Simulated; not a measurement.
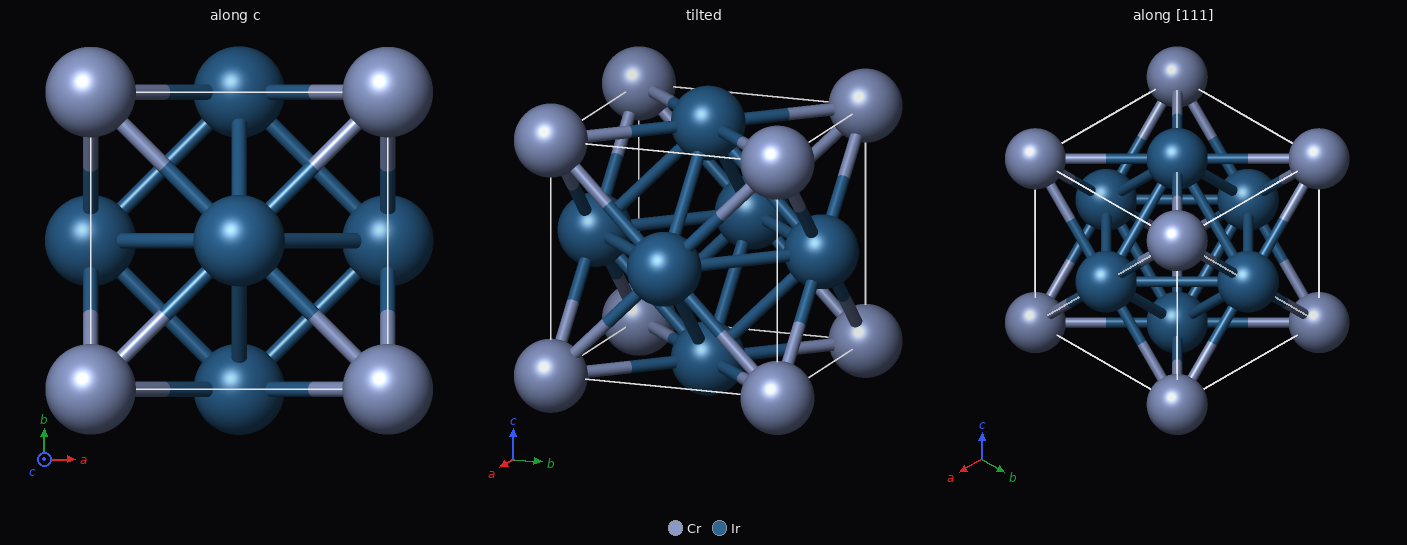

The crystal in a ball-and-stick representation, seen along the c axis, slightly off an axis and along [111]. Atoms at the boundary of the conventional unit cell (the box) are drawn once for each face, edge or corner they touch.

Bonding distances used: Cr–Ir up to 3.02 Å, Ir–Ir up to 3.02 Å (cut-off distances).

Which compound is drawn?

CrIr$_{3}$. The cell holds 1 Cr, 3 Ir, counting shared atoms by their share.

Lattice type?

Primitive cubic.

Identify the space group.

Pm-3m (No. 221), with Cr on 1a and Ir on 3c.

To which structure type does it belong?

Cu₃Au (L1₂) type.

What extended units do the bonds make?

The bonds build a three-dimensional framework.

The cell started as a structure listed in the Materials Project. Earlier steps of the study, as a rule a relaxation of our own, may have changed the cell and positions, so they can lie some per cent off the listed ones. The program was used for an electronic-structure calculation on it.

At this level of theory the run's own cell isn't at rest (compressed, at 25 GPa), so its distances can differ from those at equilibrium, the more so the softer the solid.

The run behind this (4 atoms in its input) needed 11 min of wall time on 2 threads of Arm Neoverse V2, with a peak memory of 2.4 GiB. Launch command: `dft run input.yaml --threads 2 --pin off --max-ram 6144MiB --backend cpu --events-out ev --progress --plain --runs-dir out`. The host was shared, and the program was a development build.
